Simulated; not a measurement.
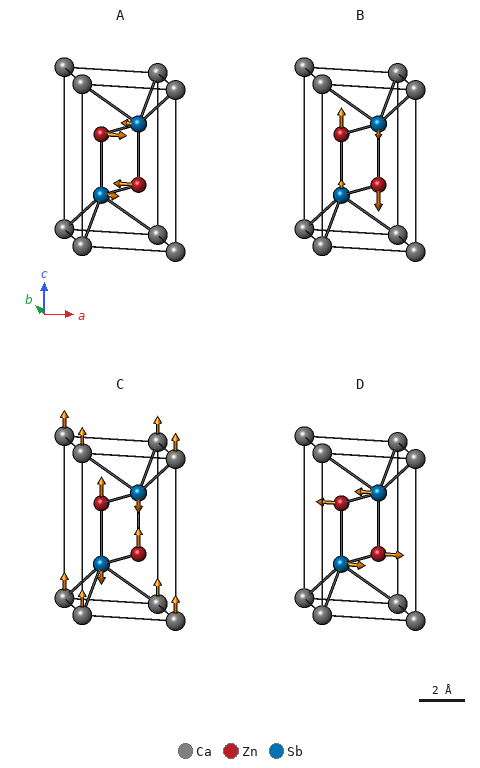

Four optical modes of crystalline CaZn$_{2}$Sb$_{2}$ at the zone centre, in no order (one member of each degenerate set). The orange arrows are the displacements of the atoms (eigenvector over the root of the mass), of arbitrary overall length and sign. A ball-and-stick model of the cell of the calculation, seen slightly off an axis.

Theory: DFT PBEsol, scalar-relativistic, plane waves, PAW. (plane-wave cutoff 420 eV; k-point mesh 12 × 12 × 6; occupations fermi dirac; smearing width 0.15 eV; no spin polarisation)

The frequencies depend somewhat on the k-mesh and the smearing.

Question: Rank the modes by frequency, softest first.

Answer: D (42 cm⁻¹), B (96 cm⁻¹), C (141 cm⁻¹), A (171 cm⁻¹). D, E_g: The Ca atoms stay at rest; all motion is along a; atoms of one kind move against one another, with no net shift of any sublattice; the kinetic energy is shared as Sb 61 %, Zn 39 %. B, A₁g: The Ca atoms stay at rest; all motion is along c; atoms of one kind move against one another, with no net shift of any sublattice; the kinetic energy is shared as Zn 72 %, Sb 28 %. C, A₂u: The Zn and Ca sublattices move against the Sb sublattice, along c; the kinetic energy is shared as Zn 47 %, Sb 41 %, Ca 12 %. A, E_g: The Ca atoms stay at rest; all motion is along a; atoms of one kind move against one another, with no net shift of any sublattice; the kinetic energy is shared as Zn 61 %, Sb 39 %. The crystal is metallic in this run.

Timing: the PBEsol phonon run behind this needed 6.5 min of wall time on 2 threads of AMD EPYC 7R32 (Zen 2), with a peak memory of 3.9 GiB. The command was `dft run input.yaml --threads 2 --pin off --max-ram 7168MiB --backend cpu --events-out ev --progress --plain --runs-dir out`. The host was shared, and the program was a development build.
